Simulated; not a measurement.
```
Ti Si
1.0
    -2.38951    4.11752    0.00000
    -2.38951   -4.11752    0.00000
     2.38951    0.00000    4.26290
Ti Si
2 4
Direct
  0.72981 0.24548 0.49582
  0.50981 0.51188 0.00361
  0.41190 0.59878 0.50053
  0.08792 0.91094 0.50376
  0.15524 0.83538 0.00909
  0.85264 0.17242 0.00211
```

Space group P1; a structure from a database of computed crystals, not necessarily the ambient phase; changed on purpose from its base cell (atoms moved at random by about 0.05 A); not relaxed (largest force 1.1 eV/Å).

All numbers below come from an electronic-structure code, Kohn-Sham DFT of a periodic cell, PBEsol, built-in PAW.

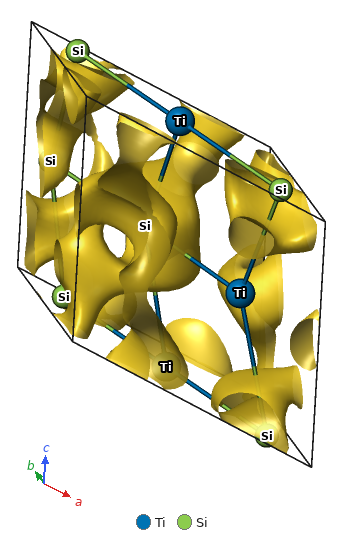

TiSi₂. Isosurface of the electron localisation function at 0.65 (yellow), seen slightly off an axis. Only the valence region is drawn (cores and ρ < 0.01 e/Å³ removed). Sticks mark near contacts.

What do the ELF domains correspond to?

The surface consists of channels that run through the cell in one direction, counted in one cell of 6 atoms. Any copies at cell faces, edges or corners count once.

Values along some short contacts:
Si–Si (2.48 Å): the ELF peaks at about 0.80 between the atoms. Ti–Si (2.49 Å): the ELF peaks at about 0.75 in the valence shell of Si, 0.9 Å from its nucleus, and is about 0.40 at the midpoint.

A run of the PBEsol single point behind this (6 atoms in its input) took 26 s on one thread of Intel Xeon at 2.3 GHz, with a peak memory of 0.59 GiB. Command: `dft run input.yaml --threads 1 --pin off --max-ram 3584MiB --backend cpu --events-out ev --progress --plain --runs-dir out`. The host was shared, so the time is rough. The program was a development build.
